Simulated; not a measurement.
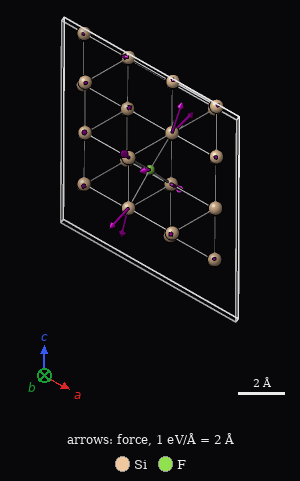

Starting geometry of a defect cell of composition Si$_{32}$F (cell charge −1) with the computed forces as purple arrows. The picture is a ball-and-stick view of the cell of the calculation (origin shifted), seen from a free direction.

Case: F interstitial, charge -1, atoms relaxed.

These are results of an electronic-structure code, DFT PBE, scalar-relativistic, plane waves, PAW, not measurements.

The input:
```yaml
crystal:
  lattice:
    - [5.470093659, -5.470093659, -5.470093659]
    - [-5.470093659, -5.470093659, 5.470093659]
    - [-5.470093659, 5.470093659, -5.470093659]
  atoms:
    - { symbol: Si, position: [0.5, 0.75, 0.0] }
    - { symbol: Si, position: [0.5, 0.0, 0.75] }
    - { symbol: Si, position: [0.5, 0.25, 0.5] }
    - { symbol: Si, position: [0.25, 0.75, 0.25] }
    - { symbol: Si, position: [0.5, 0.5, 0.25] }
    - { symbol: Si, position: [0.25, 0.0, 0.0] }
    - { symbol: Si, position: [0.25, 0.25, 0.75] }
    - { symbol: Si, position: [0.0, 0.75, 0.5] }
    - { symbol: Si, position: [0.25, 0.5, 0.5] }
    - { symbol: Si, position: [0.0, 0.0, 0.25] }
    - { symbol: Si, position: [0.0, 0.25, 0.0] }
    - { symbol: Si, position: [0.75, 0.75, 0.75] }
    - { symbol: Si, position: [0.0, 0.5, 0.75] }
    - { symbol: Si, position: [0.75, 0.0, 0.5] }
    - { symbol: Si, position: [0.75, 0.25, 0.25] }
    - { symbol: Si, position: [0.75, 0.5, 0.0] }
    - { symbol: Si, position: [0.25, 0.75, 0.0] }
    - { symbol: Si, position: [0.25, 1.0, 0.75] }
    - { symbol: Si, position: [0.25, 0.25, 0.5] }
    - { symbol: Si, position: [0.0, 0.75, 0.25] }
    - { symbol: Si, position: [0.25, 0.5, 0.25] }
    - { symbol: Si, position: [1.0, 1.0, 1.0] }
    - { symbol: Si, position: [0.0, 0.25, 0.75] }
    - { symbol: Si, position: [0.75, 0.75, 0.5] }
    - { symbol: Si, position: [0.0, 0.5, 0.5] }
    - { symbol: Si, position: [0.75, 1.0, 0.25] }
    - { symbol: Si, position: [0.75, 0.25, 0.0] }
    - { symbol: Si, position: [0.5, 0.75, 0.75] }
    - { symbol: Si, position: [0.75, 0.5, 0.75] }
    - { symbol: Si, position: [0.5, 1.0, 0.5] }
    - { symbol: Si, position: [0.5, 0.25, 0.25] }
    - { symbol: Si, position: [0.5, 0.5, 0.0] }
    - { symbol: F, position: [0.6253157258, 0.5096983601, 0.5064981234] }
total_charge: -1
basis:
  ecutwfc: 420
  xc_grid: 2
kpoints:
  mp_grid: { grid: [2, 2, 2], shift: [0.5, 0.5, 0.5] }
hamiltonian:
  xc: pbe
scf:
  occupations: { method: gaussian, width: 0.02 }
output:
  forces: true
  stress: false
  eigenvalues: true
  write_density: true
  write_potential: true
  elf: true
  volumetric_format: npy
relax:
  adjacent_minimum: "off"
  f_tol: 0.02
  max_steps: 60
```

Command:
```bash
dft run input.yaml --threads 4 --pin off --max-ram 8192MiB --backend cpu --events-out ev --progress --plain --runs-dir out
```

> What follows when this structure is relaxed?

It isn't relaxed: the largest force vector, on Si24, is 0.86 eV/Å. The final displacements have little in common with the starting forces (cosine between the two patterns 0.09). The atom that moves furthest is F33 (1.10 Å along −a). Largest moves by element: F 1.10 Å, Si 0.07 Å. The cell doesn't change. Near-neighbour distances that change, for instance: Si9–F33 3.506 → 2.352 Å, Si24–F33 2.221 → 2.774 Å, Si29–F33 2.263 → 2.774 Å, Si31–F33 2.348 → 2.774 Å. Among the angles between lasting bonds that change: Si3–Si31–Si5 109.5° → 106.9°. After 8 geometry steps the energy has fallen by 0.775 eV per cell of the calculation. The largest force component goes from 0.69 to 0.0048 eV/Å. The run took 74 s on 4 threads of AMD EPYC 9R14 (Zen 4), with other jobs on the host, peak memory 1.6 GiB.

Limits of the set-up: the cell is charged, on a uniform background, and energies carry no finite-size correction.
